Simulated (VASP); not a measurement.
## Geometry relaxation of TlCl (part 1 of 3)

TlCl (2 atoms in the cell), computed with Kohn-Sham DFT of a periodic cell, LDA, VASP PAW LDA potentials, recommended, no spin polarisation (VASP 6.6.1).

The structure derives from a Materials Project entry. It belongs to a series of runs on one base structure; here: relaxed at 30 GPa.

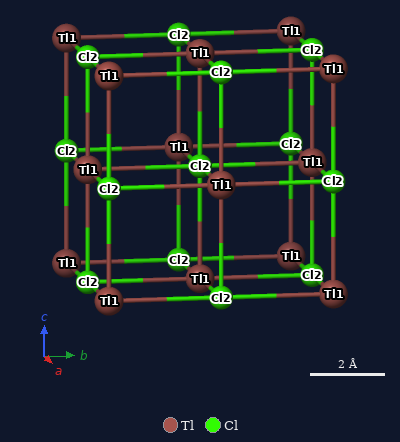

**Figure 1.** The input geometry (ball-and-stick view of the cell 4 times as large as that of the calculation, set on its symmetry axes, seen slightly off an axis; atoms are numbered from 1 in the order of the input). Near neighbours in the crystal (not all of them lie inside the picture): Tl has 6 Cl at 3.10 Å; Cl has 6 Tl at 3.10 Å.

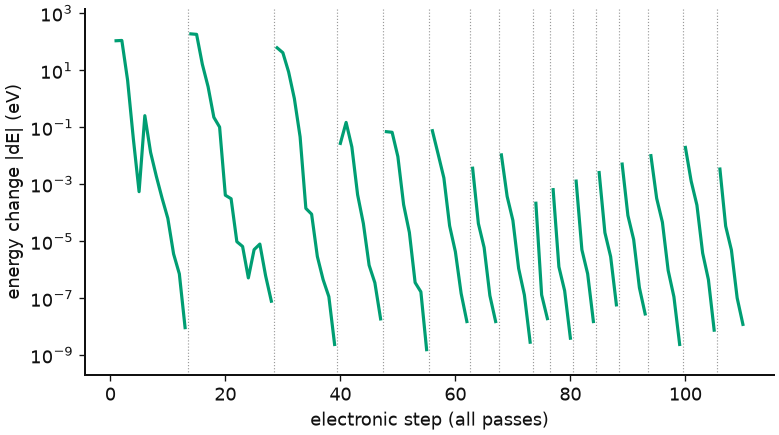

**Figure 2.** Convergence of the self-consistent field: energy change |dE| against the electronic step. Each stretch between dotted lines is the SCF of one geometry step of a relaxation. The 16 ionic steps take 3 to 15 electronic steps each. The density is held fixed in the first few steps, and dE rises again when its update begins.

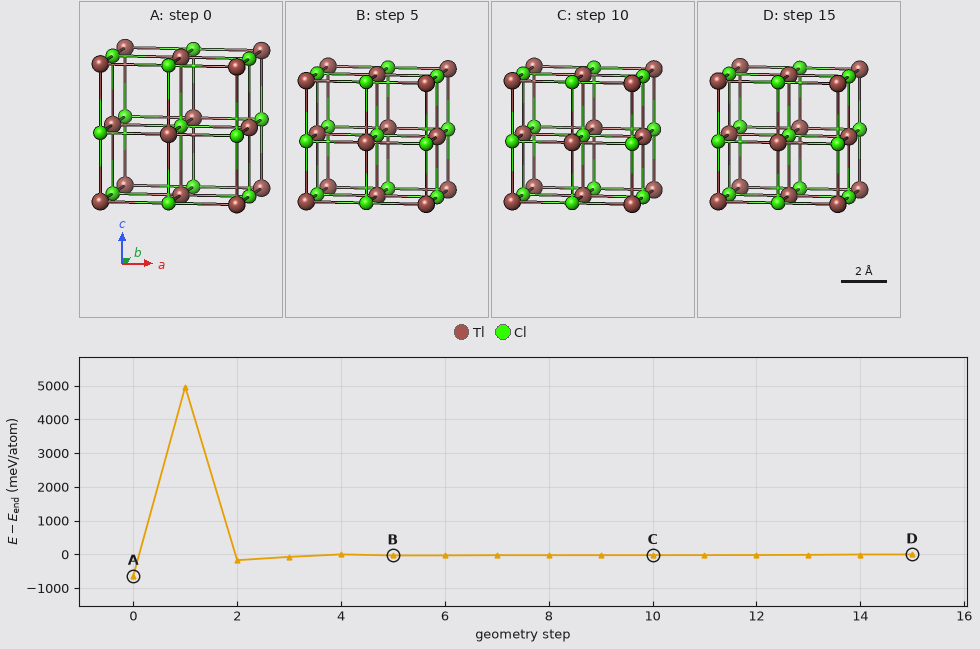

**Figure 3.** Frames of the relaxation (ball-and-stick view of the cell 4 times as large as that of the calculation, set on its symmetry axes, seen slightly off an axis) above the curves, on which the letters mark them (steps are counted from 0).

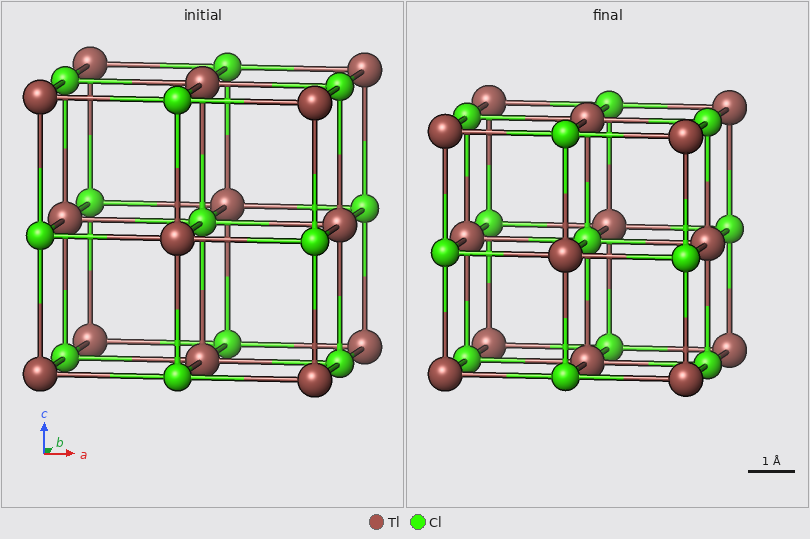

**Figure 4.** Before (left) and after (right) the relaxation, at one scale (ball-and-stick view of the cell 4 times as large as that of the calculation, set on its symmetry axes, seen slightly off an axis). No atom moves by more than 0.005 Å relative to the cell. Cell: a = b = c 6.197 → 5.429 Å (−12.4 %). Volume −32.7 %. Distances before and after: Tl1–Cl2 3.098 → 2.715 Å. The space group stays Fm-3m (No. 225). After 15 geometry steps the energy has risen by 634 meV per atom. All forces vanish by symmetry, so only the cell relaxes. (Atoms are counted from 1 in the order of the input.)

The input that produced these results follows, with the program's output.

**INCAR**
```
PREC     = Accurate       # precision mode
ENCUT    = 600            # plane-wave cutoff, eV
EDIFF    = 1E-7           # SCF threshold, eV
ISMEAR   = 0              # smearing method
SIGMA    = 0.01           # smearing width, eV
LREAL    = False          # projectors in reciprocal space
LASPH    = True           # aspherical terms in the spheres
NELM     = 100            # most SCF steps
ALGO     = Normal         # electronic algorithm
ISIF     = 3              # what is computed and relaxed
LWAVE    = False          # write WAVECAR
LCHARG   = False          # write CHGCAR
IBRION   = 2              # ionic algorithm
NSW      = 80             # ionic steps
EDIFFG   = -0.001         # ionic threshold
PSTRESS  = 300.0
```

**KPOINTS**
```
Automatic mesh
0
Gamma
  8 8 8
```

**POSCAR**
```
TlCl
1.0
    0.0000000000      3.0984315553      3.0984315553
    3.0984315553      0.0000000000      3.0984315553
    3.0984315553      3.0984315553      0.0000000000
Tl Cl
1 1
Direct
    0.0000000000      0.0000000000      0.0000000000
    0.5000000000      0.5000000000      0.5000000000
```

Run as:
```bash
cat potpaw_LDA.64/Tl_d/POTCAR potpaw_LDA.64/Cl/POTCAR > POTCAR
mpirun -np 1 vasp_std > vasp.out
```

**OSZICAR**
```
N       E                     dE             d eps       ncg     rms          rms(c)
DAV:   1     0.108997684961E+03    0.10900E+03   -0.10833E+04   828   0.140E+03
DAV:   2    -0.265287695266E+01   -0.11165E+03   -0.10886E+03  1064   0.268E+02
DAV:   3    -0.718681016579E+01   -0.45339E+01   -0.45275E+01   854   0.503E+01
DAV:   4    -0.722657024988E+01   -0.39760E-01   -0.39757E-01  1034   0.545E+00
DAV:   5    -0.722711929247E+01   -0.54904E-03   -0.54904E-03   920   0.614E-01    0.424E+00
DAV:   6    -0.697126001829E+01    0.25586E+00   -0.61397E-01   866   0.450E+00    0.265E+00
DAV:   7    -0.695805495939E+01    0.13205E-01   -0.93198E-02   842   0.157E+00    0.130E+00
DAV:   8    -0.695615207116E+01    0.19029E-02   -0.12277E-02   872   0.845E-01    0.151E-01
DAV:   9    -0.695582723660E+01    0.32483E-03   -0.17836E-03   920   0.255E-01    0.672E-02
DAV:  10    -0.695589076655E+01   -0.63530E-04   -0.17397E-04   890   0.818E-02    0.149E-02
DAV:  11    -0.695588717483E+01    0.35917E-05   -0.59973E-05   878   0.419E-02    0.111E-02
DAV:  12    -0.695588645729E+01    0.71754E-06   -0.58183E-06   926   0.195E-02    0.691E-03
DAV:  13    -0.695588644801E+01    0.92798E-08   -0.66176E-07   938   0.485E-03
   1 F= 0.41836313E+01 E0= 0.41836313E+01  d E =0.418363E+01
       N       E                     dE             d eps       ncg     rms          rms(c)
DAV:   1    -0.196993552855E+03   -0.19004E+03   -0.28828E+03   812   0.468E+02    0.226E+02
DAV:   2    -0.143467800265E+02    0.18265E+03   -0.46106E+02   812   0.200E+02    0.629E+01
DAV:   3     0.192875224784E+01    0.16276E+02   -0.34735E+01   920   0.452E+01    0.272E+01
DAV:   4     0.457705242542E+01    0.26483E+01   -0.11413E+01   890   0.339E+01    0.159E+01
DAV:   5     0.435288444467E+01   -0.22417E+00   -0.90383E-01   998   0.927E+00    0.591E+00
DAV:   6     0.425091530207E+01   -0.10197E+00   -0.22383E-01   908   0.416E+00    0.200E+00
DAV:   7     0.425050223414E+01   -0.41307E-03   -0.18339E-02   890   0.151E+00    0.106E+00
DAV:   8     0.425019129562E+01   -0.31094E-03   -0.31891E-04   950   0.226E-01    0.783E-01
DAV:   9     0.425020096439E+01    0.96688E-05   -0.11620E-03   842   0.337E-01    0.211E-01
DAV:  10     0.425019440259E+01   -0.65618E-05   -0.88312E-05   908   0.854E-02    0.262E-01
DAV:  11     0.425019491965E+01    0.51705E-06   -0.17216E-06   938   0.197E-02    0.169E-01
DAV:  12     0.425018984810E+01   -0.50716E-05   -0.58212E-05   842   0.559E-02    0.314E-01
DAV:  13     0.425019781644E+01    0.79683E-05   -0.12550E-05   836   0.269E-02    0.122E-01
DAV:  14     0.425019843276E+01    0.61632E-06   -0.14819E-06   842   0.903E-03    0.427E-02
DAV:  15     0.425019851148E+01    0.78717E-07   -0.18825E-07   554   0.327E-03
   2 F= 0.86159460E+01 E0= 0.86160244E+01  d E =0.443231E+01
       N       E                     dE             d eps       ncg     rms          rms(c)
DAV:   1    -0.573878405499E+02   -0.61638E+02   -0.11446E+03   824   0.386E+02    0.605E+01
DAV:   2    -0.158969315777E+02    0.41491E+02   -0.76201E+01   842   0.745E+01    0.340E+01
DAV:   3    -0.709686486655E+01    0.88001E+01   -0.17531E+01   830   0.408E+01    0.297E+01
DAV:   4    -0.607498513858E+01    0.10219E+01   -0.20011E+00   872   0.151E+01    0.948E+00
DAV:   5    -0.602879092136E+01    0.46194E-01   -0.12113E-01   872   0.330E+00    0.482E-01
DAV:   6    -0.602893338441E+01   -0.14246E-03   -0.58491E-03   902   0.618E-01    0.289E-01
DAV:   7    -0.602902274969E+01   -0.89365E-04   -0.38871E-04   872   0.221E-01    0.365E-02
DAV:   8    -0.602902565631E+01   -0.29066E-05   -0.30129E-05   890   0.517E-02    0.108E-02
DAV:   9    -0.602902610737E+01   -0.45106E-06   -0.39221E-06   860   0.145E-02    0.826E-03
DAV:  10    -0.602902599382E+01    0.11355E-06   -0.56555E-07   842   0.492E-03    0.192E-03
DAV:  11    -0.602902599144E+01    0.23822E-08   -0.68649E-08   412   0.259E-03
   3 F= 0.18474020E+01 E0= 0.18474020E+01  d E =-.233623E+01
       N       E                     dE             d eps       ncg     rms          rms(c)
DAV:   1    -0.600183380720E+01    0.27192E-01   -0.31497E+00   818   0.174E+01    0.268E+00
DAV:   2    -0.585355825946E+01    0.14828E+00   -0.30890E-01   824   0.563E+00    0.927E-01
DAV:   3    -0.583319468474E+01    0.20364E-01   -0.76627E-02   848   0.276E+00    0.634E-01
DAV:   4    -0.583276565579E+01    0.42903E-03   -0.21039E-03   860   0.431E-01    0.245E-01
DAV:   5    -0.583272368790E+01    0.41968E-04   -0.18306E-04   968   0.146E-01    0.483E-02
DAV:   6    -0.583272512818E+01   -0.14403E-05   -0.22099E-05   860   0.456E-02    0.126E-02
DAV:   7    -0.583272477937E+01    0.34882E-06   -0.11189E-06   836   0.107E-02    0.651E-03
DAV:   8    -0.583272479818E+01   -0.18811E-07   -0.28118E-07   722   0.469E-03
   4 F= 0.18099421E+01 E0= 0.18099421E+01  d E =-.237369E+01
       N       E                     dE             d eps       ncg     rms          rms(c)
DAV:   1    -0.576252476151E+01    0.70200E-01   -0.14247E+00   818   0.119E+01    0.183E+00
DAV:   2    -0.569575988570E+01    0.66765E-01   -0.13704E-01   824   0.377E+00    0.647E-01
DAV:   3    -0.568639413149E+01    0.93658E-02   -0.34943E-02   854   0.189E+00    0.445E-01
DAV:   4    -0.568620152974E+01    0.19260E-03   -0.95563E-04   866   0.292E-01    0.175E-01
DAV:   5    -0.568618114370E+01    0.20386E-04   -0.87675E-05   968   0.104E-01    0.318E-02
DAV:   6    -0.568618149878E+01   -0.35508E-06   -0.10935E-05   854   0.328E-02    0.855E-03
DAV:   7    -0.568618133098E+01    0.16780E-06   -0.61476E-07   824   0.788E-03    0.419E-03
DAV:   8    -0.568618133254E+01   -0.15661E-08   -0.11600E-07   412   0.305E-03
   5 F= 0.18027659E+01 E0= 0.18027659E+01  d E =-.238087E+01
       N       E                     dE             d eps       ncg     rms          rms(c)
DAV:   1    -0.576193220110E+01   -0.75751E-01   -0.24806E-01   818   0.501E+00    0.756E-01
DAV:   2    -0.575046973881E+01    0.11462E-01   -0.22887E-02   824   0.150E+00    0.277E-01
DAV:   3    -0.574880112418E+01    0.16686E-02   -0.61831E-03   848   0.787E-01    0.198E-01
DAV:   4    -0.574876641529E+01    0.34709E-04   -0.17039E-04   866   0.122E-01    0.747E-02
DAV:   5    -0.574876212313E+01    0.42922E-05   -0.18855E-05   950   0.483E-02    0.109E-02
DAV:   6    -0.574876197527E+01    0.14786E-06   -0.20927E-06   854   0.151E-02    0.369E-03
DAV:   7    -0.574876196008E+01    0.15191E-07   -0.18025E-07   444   0.478E-03
   6 F= 0.18039536E+01 E0= 0.18039536E+01  d E =-.237968E+01
       N       E                     dE             d eps       ncg     rms          rms(c)
DAV:   1    -0.574510068570E+01    0.36613E-02   -0.88987E-04   818   0.299E-01    0.457E-02
DAV:   2    -0.574505881944E+01    0.41866E-04   -0.84342E-05   824   0.916E-02    0.166E-02
DAV:   3    -0.574505280847E+01    0.60110E-05   -0.22401E-05   848   0.475E-02    0.117E-02
DAV:   4    -0.574505268474E+01    0.12373E-06   -0.61681E-07   878   0.734E-03    0.442E-03
DAV:   5    -0.574505266955E+01    0.15198E-07   -0.59598E-08   418   0.282E-03
   7 F= 0.18038084E+01 E0= 0.18038084E+01  d E =-.145273E-03
       N       E                     dE             d eps       ncg     rms          rms(c)
DAV:   1    -0.573430746637E+01    0.10745E-01   -0.80981E-03   824   0.903E-01    0.137E-01
DAV:   2    -0.573393131309E+01    0.37615E-03   -0.75740E-04   830   0.275E-01    0.496E-02
DAV:   3    -0.573387730990E+01    0.54003E-04   -0.20055E-04   854   0.142E-01    0.349E-02
DAV:   4    -0.573387619507E+01    0.11148E-05   -0.55048E-06   878   0.220E-02    0.134E-02
DAV:   5    -0.573387606523E+01    0.12984E-06   -0.56839E-07   962   0.839E-03    0.210E-03
DAV:   6    -0.573387606237E+01    0.28624E-08   -0.61960E-08   406   0.262E-03
   8 F= 0.18034292E+01 E0= 0.18034292E+01  d E =-.524489E-03
       N       E                     dE             d eps       ncg     rms          rms(c)
DAV:   1    -0.573365994682E+01    0.21612E-03   -0.28603E-06   818   0.170E-02    0.258E-03
DAV:   2    -0.573365981562E+01    0.13121E-06   -0.26222E-07   628   0.516E-03    0.106E-03
DAV:   3    -0.573365979636E+01    0.19255E-07   -0.71000E-08   406   0.273E-03
   9 F= 0.18034227E+01 E0= 0.18034227E+01  d E =-.647888E-05
       N       E                     dE             d eps       ncg     rms          rms(c)
DAV:   1    -0.573301229109E+01    0.64752E-03   -0.27125E-05   818   0.521E-02    0.793E-03
DAV:   2    -0.573301102361E+01    0.12675E-05   -0.25297E-06   830   0.159E-02    0.294E-03
DAV:   3    -0.573301084088E+01    0.18273E-06   -0.67936E-07   812   0.828E-03    0.209E-03
DAV:   4    -0.573301083692E+01    0.39581E-08   -0.17780E-08   406   0.129E-03
  10 F= 0.18034034E+01 E0= 0.18034034E+01  d E =-.257278E-04
       N       E                     dE             d eps       ncg     rms          rms(c)
DAV:   1    -0.573171794772E+01    0.12929E-02   -0.10784E-04   818   0.104E-01    0.159E-02
DAV:   2    -0.573171292781E+01    0.50199E-05   -0.10081E-05   830   0.317E-02    0.577E-03
DAV:   3    -0.573171220692E+01    0.72089E-06   -0.26827E-06   842   0.164E-02    0.408E-03
DAV:   4    -0.573171219172E+01    0.15191E-07   -0.68631E-08   406   0.255E-03
  11 F= 0.18033658E+01 E0= 0.18033658E+01  d E =-.633807E-04
       N       E                     dE             d eps       ncg     rms          rms(c)
DAV:   1    -0.572913500467E+01    0.25772E-02   -0.43146E-04   818   0.208E-01    0.318E-02
DAV:   2    -0.572911491946E+01    0.20085E-04   -0.40339E-05   830   0.634E-02    0.116E-02
DAV:   3    -0.572911203517E+01    0.28843E-05   -0.10732E-05   842   0.329E-02    0.815E-03
DAV:   4    -0.572911197670E+01    0.58477E-07   -0.29513E-07   818   0.509E-03
  12 F= 0.18032939E+01 E0= 0.18032939E+01  d E =-.135288E-03
       N       E                     dE             d eps       ncg     rms          rms(c)
DAV:   1    -0.572399196639E+01    0.51201E-02   -0.17259E-03   818   0.417E-01    0.635E-02
DAV:   2    -0.572391163239E+01    0.80334E-04   -0.16145E-04   824   0.127E-01    0.231E-02
DAV:   3    -0.572390009449E+01    0.11538E-04   -0.42921E-05   848   0.658E-02    0.163E-02
DAV:   4    -0.572389986001E+01    0.23448E-06   -0.11815E-06   866   0.102E-02    0.625E-03
DAV:   5    -0.572389983191E+01    0.28100E-07   -0.11599E-07   502   0.391E-03
  13 F= 0.18031637E+01 E0= 0.18031637E+01  d E =-.265493E-03
       N       E                     dE             d eps       ncg     rms          rms(c)
DAV:   1    -0.571379853940E+01    0.10101E-01   -0.69513E-03   818   0.837E-01    0.127E-01
DAV:   2    -0.571347589180E+01    0.32265E-03   -0.64911E-04   824   0.255E-01    0.461E-02
DAV:   3    -0.571342951116E+01    0.46381E-04   -0.17228E-04   848   0.132E-01    0.325E-02
DAV:   4    -0.571342856222E+01    0.94894E-06   -0.47253E-06   866   0.204E-02    0.125E-02
DAV:   5    -0.571342844966E+01    0.11256E-06   -0.49072E-07   962   0.783E-03    0.196E-03
DAV:   6    -0.571342844727E+01    0.23858E-08   -0.54087E-08   406   0.245E-03
  14 F= 0.18029579E+01 E0= 0.18029579E+01  d E =-.471228E-03
       N       E                     dE             d eps       ncg     rms          rms(c)
DAV:   1    -0.569377800264E+01    0.19650E-01   -0.27776E-02   818   0.167E+00    0.255E-01
DAV:   2    -0.569248581605E+01    0.12922E-02   -0.26016E-03   824   0.512E-01    0.925E-02
DAV:   3    -0.569230011956E+01    0.18570E-03   -0.68859E-04   848   0.264E-01    0.650E-02
DAV:   4    -0.569229629094E+01    0.38286E-05   -0.18911E-05   866   0.408E-02    0.251E-02
DAV:   5    -0.569229584323E+01    0.44770E-06   -0.19369E-06   962   0.156E-02    0.398E-03
DAV:   6    -0.569229583567E+01    0.75640E-08   -0.22228E-07   564   0.489E-03
  15 F= 0.18027666E+01 E0= 0.18027666E+01  d E =-.662555E-03
       N       E                     dE             d eps       ncg     rms          rms(c)
DAV:   1    -0.568887286844E+01    0.34230E-02   -0.73150E-04   818   0.272E-01    0.413E-02
DAV:   2    -0.568883890839E+01    0.33960E-04   -0.68232E-05   824   0.829E-02    0.152E-02
DAV:   3    -0.568883400465E+01    0.49037E-05   -0.18135E-05   848   0.429E-02    0.107E-02
DAV:   4    -0.568883390264E+01    0.10201E-06   -0.50140E-07   866   0.664E-03    0.413E-03
DAV:   5    -0.568883389057E+01    0.12070E-07   -0.47880E-08   406   0.255E-03
  16 F= 0.18027632E+01 E0= 0.18027632E+01  d E =-.665928E-03
```

**Parts of OUTCAR**
```
PREC = Accurate
   ENCUT = 600
   EDIFF = 1E-7
   ISMEAR = 0
   LREAL = False
   LASPH = True
   NELM = 100
   ISIF = 3
   IBRION = 2
   NSW = 80
   EDIFFG = -0.001
   PSTRESS = 300.0

 ion  position               nearest neighbor table
   1  0.000  0.000  0.000-   2 3.10   2 3.10   2 3.10   2 3.10   2 3.10   2 3.10
   2  0.500  0.500  0.500-   1 3.10   1 3.10   1 3.10   1 3.10   1 3.10   1 3.10

  LATTYP: Found a face centered cubic cell.
 ALAT       =     6.1968631106

  Lattice vectors:

 A1 = (   0.0000000000,   3.0984315553,   3.0984315553)
 A2 = (   3.0984315553,   0.0000000000,   3.0984315553)
 A3 = (   3.0984315553,   3.0984315553,   0.0000000000)

Analysis of symmetry for initial positions (statically):
=====================================================================
 Subroutine PRICEL returns:
 Original cell was already a primitive cell.

 Routine SETGRP: Setting up the symmetry group for a
 face centered cubic supercell.

 Subroutine GETGRP returns: Found 48 space group operations
 (whereof 48 operations were pure point group operations)
 out of a pool of 48 trial point group operations.

The static configuration has the point symmetry O_h .

Analysis of symmetry for dynamics (positions and initial velocities):
=====================================================================
 Subroutine PRICEL returns:
 Original cell was already a primitive cell.

 Routine SETGRP: Setting up the symmetry group for a
 face centered cubic supercell.

 Subroutine GETGRP returns: Found 48 space group operations
 (whereof 48 operations were pure point group operations)
 out of a pool of 48 trial point group operations.

The dynamic configuration has the point symmetry O_h .

 Subroutine INISYM returns: Found 48 space group operations
 (whereof 48 operations are pure point group operations),
 and found     1 'primitive' translations

----------------------------------------------------------------------------------------

                                     Primitive cell

  volume of cell :      59.4916
```

Run time: the LDA cell relaxation behind this (2 atoms in its input) took 2.9 min (wall time) on one MPI rank of Intel Xeon Platinum 8375C (Ice Lake). The host was shared with other jobs, which can slow a run.
